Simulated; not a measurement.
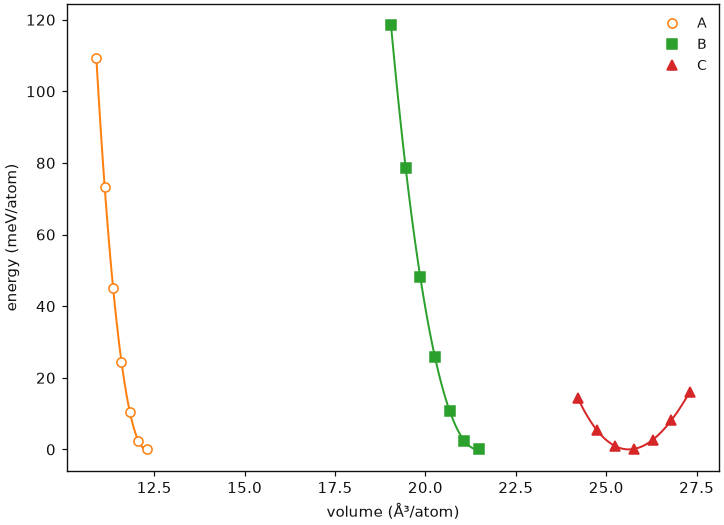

The figure shows the energy against volume, with one curve for each compound, for BaSi₂, PtSe₂ and Ti₂O (all in space group P-3m1 (No. 164)). The labels are replaced by letters.

Method: plane-wave DFT, no spin polarisation; energies at scaled volumes of the given cell, shape and fractions fixed, counted from the fit's minimum, third-order Birch-Murnaghan fit. Level: PBE.

- occupations: Fermi–Dirac
- smearing width: 0.05 eV
- potentials: built-in PAW
- wave cutoff: 420 eV
- density cutoff: 1680 eV

Which letter stands for which compound?

A: Ti2O; B: PtSe2; C: BaSi2.

Keep in mind: the fit and the printed pressures may not fully agree, or the minimum may lie near the end of the range (Ti2O, PtSe2); spin-orbit coupling left out, heavy elements (PtSe2); the atomic fractions, and in a volume scan the shape, are frozen while scaling, which makes layered, chain and framework solids too stiff.

Cost: 3 timed runs behind this (PBE equation of state; inputs of 3 atoms) needed 15 to 33 s of wall time each, on one thread of Intel Xeon at 2.3 GHz. The hosts were shared with other jobs. The program was a development build.
